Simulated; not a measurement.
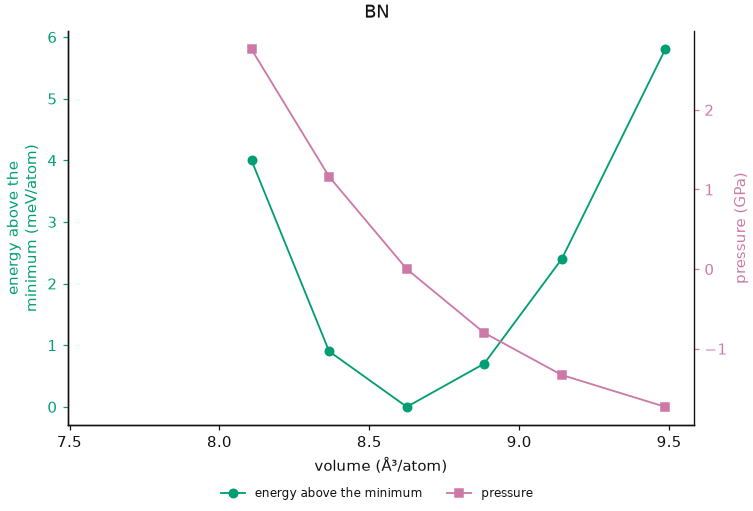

The plot gives the computed energy above the minimum and pressure against volume for BN, space group Cm (No. 8).

Cell as given: a = 2.500 Å, b = 2.500 Å, c = 3.494 Å, α = 90.31°, β = 110.65°, γ = 120.00°; 2 atoms.

Calculation: third-order Birch-Murnaghan fit to density functional energies at scaled volumes of the given relaxed cell, shape and atoms relaxed at each volume (as far as symmetry leaves them free); energies count from the fitted minimum; plane waves with PAW datasets, Γ-centred k mesh. Level: PBEsol with D3(BJ), no spin polarisation.

wave cutoff 420 eV; k mesh 12×12×12; occupations Gaussian; smearing width 0.02 eV.

The points at volume 7.590 Å³/atom and 7.848 Å³/atom are left out of the plot. What values does the calculation give there?

| volume (Å³/atom) | energy above the minimum (meV/atom) | pressure (GPa) |
| --- | --- | --- |
| 7.590 | 20.1 | 7.74 |
| 7.848 | 10.1 | 4.90 |

Caveats: pressure derivative unusual; structure snapped to symmetry.

Wall times with 2 atoms in the input, where recorded: PBEsol+D3(BJ) fixed-volume relaxation (7 runs), 35 s to 1.9 min each; PBEsol+D3(BJ) cell relaxation, 6.5 min. They ran on one thread of Arm Neoverse V1. This isn't a like-for-like benchmark. The hosts were shared with other jobs. The program was a development build.
